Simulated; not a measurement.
# SiC: 5 runs along one coordinate

System: SiC (I-4m2, 2 atoms in the cell).
Method: DFT r2SCAN, scalar-relativistic, plane waves, PAW, no spin polarisation.

The 5 runs differ only in the geometry, by a strain of the cell at fixed fractional positions. Against run 3, the strain is εxx = η and εyy = η. The structure derives from an entry of the Crystallography Open Database.

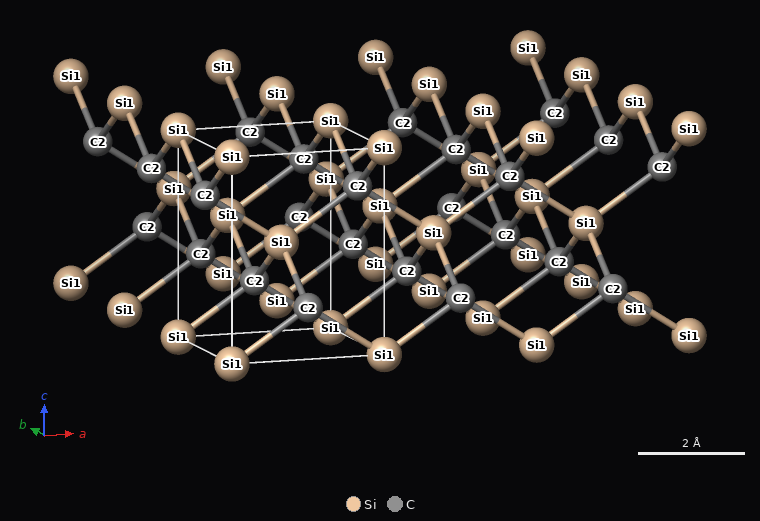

Figure 1. The structure of run 3 (ball-and-stick view of the cell 2 times as large as that of the calculation, set on its symmetry axes, repeated 3 × 3 × 1, seen slightly off an axis; atoms are numbered from 1 in the order of the input). An atom can appear more than once, as a periodic image.

**Input of run 3**
```yaml
crystal:
  lattice:
    - [0.0, 2.174, 2.00008]
    - [2.174, 0.0, 2.00008]
    - [2.174, 2.174, 0.0]
  atoms:
    - { symbol: Si, position: [0.0, 0.0, 0.0] }
    - { symbol: C, position: [0.75, 0.75, 0.75] }
basis:
  ecutwfc: 500
kpoints:
  mp_grid: { grid: [12, 12, 12] }
hamiltonian:
  xc: r2scan
scf:
  occupations: { method: gaussian, width: 0.05 }
output:
  forces: true
  stress: true
  eigenvalues: true
```

Command:
```bash
dft run input.yaml --threads 1 --pin off --max-ram 2560MiB --backend cpu --events-out ev --progress --plain --runs-dir out
```

Run 4 differs from it as follows:
```diff
-    - [0.0, 2.174, 2.00008]
-    - [2.174, 0.0, 2.00008]
-    - [2.174, 2.174, 0.0]
+    - [0.0, 2.26096, 2.00008]
+    - [2.26096, 0.0, 2.00008]
+    - [2.26096, 2.26096, 0.0]
```

**Results, with one run withheld**

| run | strain parameter η (%) | free energy per atom, from the lowest run given (meV) | pressure (GPa) | gap on the mesh (eV) |
| --- | --- | --- | --- | --- |
| 1 | −8.0000 | 464.93 | 94.22 | 1.50 |
| 2 | −4.0000 | 150.39 | 53.47 | 1.09 |
| 3 | 0.0000 | 0.00 | 23.29 | 0.78 |
| 4 | 4.0000 | ? | ? | ? |
| 5 | 8.0000 | 66.68 | −14.56 | 0.38 |

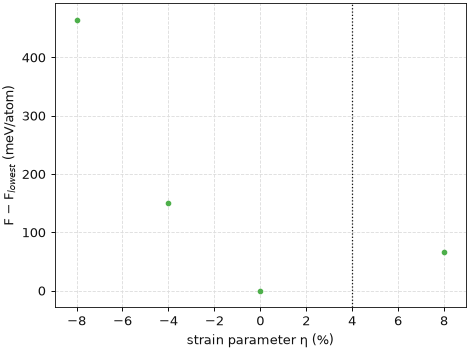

Figure 2. Free energy per atom of the runs given; the dotted line marks run 4.

Estimate the energy of run 4 from the others.

A quadratic polynomial in the coordinate, fitted to the 4 runs given, misses them by at most 9.09 meV per atom. With x = η + 1.0000, it reads F = 22.031 − 33.091 x + 4.242 x² (meV per atom). At run 4 it gives −37.37 meV per atom, and the run itself gives −18.83. The fit has its minimum at η = 2.9004 %. The gap on the mesh goes, without turning, from 1.50 eV in run 1 to 0.38 eV in run 5; run 4 has 0.55 eV. These are gaps of this functional on this mesh, which can miss the band edges; they aren't the measured gap.

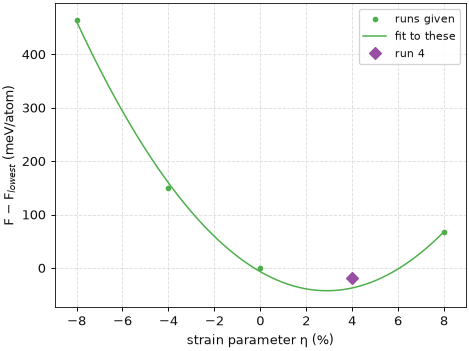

Figure 3. The fit and the withheld run.

**Output, shortened to warnings, some set-up lines, iterations and results (run 4)**
```
Basis set: ecut = 500 eV, 519 PW (Γ), exchange–correlation on 96×96×96 points (64 copies of the dense FFT grid, shifted against one another)
Symmetry: 8 space group operations
k-points: 163 of 1728 (time reversal used)
Initial density: superposition of atomic densities (neutral atoms: chi_scale 0, normalization atom), corrected by the library's trained network
[...]
SCF iter   1: F=—  HF=-891.136351 eV  |F-HF|=—  |Δ(HF+E_count)|=         —  Δρ=6.48e-3  dr2=6.56e-3  dr2_τ=1.98e-1  ethr=1.77e-3  ⟨swp⟩=6.0  Hψ=10965  notcnv=0
SCF iter   2: F=—  HF=-891.181101 eV  |F-HF|=—  |Δ(HF+E_count)|=   4.48e-2  Δρ=4.19e-3  dr2=1.92e-3  dr2_τ=4.55e-5  ethr=8.20e-5  ⟨swp⟩=2.0  Hψ=3912  notcnv=0
SCF iter   3: F=—  HF=-891.181088 eV  |F-HF|=—  |Δ(HF+E_count)|=   1.38e-5  Δρ=4.67e-4  dr2=2.62e-5  dr2_τ=1.14e-5  ethr=2.40e-5  ⟨swp⟩=2.0  Hψ=1957  notcnv=0
SCF iter   4: F=—  HF=-891.181104 eV  |F-HF|=—  |Δ(HF+E_count)|=   1.61e-5  Δρ=8.89e-5  dr2=1.18e-6  dr2_τ=2.73e-8  ethr=3.28e-7  ⟨swp⟩=2.3  Hψ=1992  notcnv=0
SCF iter   5: F=—  HF=-891.181104 eV  |F-HF|=—  |Δ(HF+E_count)|=   3.69e-7  Δρ=4.01e-5  dr2=4.03e-7  dr2_τ=2.51e-8  ethr=1.48e-8  ⟨swp⟩=2.0  Hψ=1944  notcnv=0
SCF iter   6: F=-891.181104 eV  HF=-891.181104 eV  |F-HF|=8.46e-9  |Δ(HF+E_count)|=   8.49e-8  Δρ=8.06e-6  dr2=1.48e-8  dr2_τ=1.56e-10  ethr=1.25e-9  ⟨swp⟩=2.5  Hψ=4682  …
SCF 1 converged in 6 iterations: F = -891.181104 eV  dr2 = 1.48e-8
SCF converged after 6 iterations
Free energy (F): -891.181104 eV
Harris-Foulkes:  -891.181104 eV  (|F-HF|=8.46e-9)
Internal energy: -891.181104 eV  (E = F + TS)
E sigma→0 (E₀):  -891.181104 eV
Fermi energy:    10.329566 eV
--- Per-component energies (eV) ---
  E_band       = 26.812327
  E_kinetic    = 136.361130
  E_local      = -101.456440  (includes V_loc(G=0)·N_el)
  E_nonlocal   = 50.375584
  E_hartree    = 31.927995
  E_xc         = -101.433585
  E_vxc        = -118.751067  (∫ρ·V_xc dr)
  E_paw        = -620.295180  (= ΣΔE_a)
  E_vpaw       = -9.147557  (= ΣTr[D̂ρ^β])
  E_aug_tail   = 0.000009  (compensation charges beyond the density's cutoff)
  E_vtau       = 5.575776  (kinetic-family band-sum trace: ∫τ·v_τ [+ j·A + Jᵃ·Aᵃ] dr)
  E_ewald      = -286.559410
  E_core_change = -0.101207  (= ΣΔE_core)
  E_smearing   = -0.000000  (= −TS)
  E_closure    = 0.000000  (closes the sum)
  Σ components = -891.181104   (vs F -891.181104, Δ=0.00e0)
--- Forces (eV/Å), atoms counted from 1 ---
  atom   1  Si    -0.00000000    -0.00000000     0.00000000
  atom   2  C      0.00000000     0.00000000     0.00000000
  max |Σ_I F_I| component: 1.39e-16 eV/Å
--- Stress (GPa, compression-positive) ---
       -7.640462       0.000000       0.000000
        0.000000      -7.640462       0.000000
       -0.000000       0.000000      18.978214
  P = ⅓ Tr σ = 1.2324 GPa (12.324 kbar)
```

Time and hardware: 5 timed runs behind this (r2SCAN single point; inputs of 2 atoms) took 2.3 to 5.1 s of wall time each (median 4.7 s), on one thread of Intel Xeon at 2.7 GHz. The hosts were shared, so the times are rough. The program was a development build.
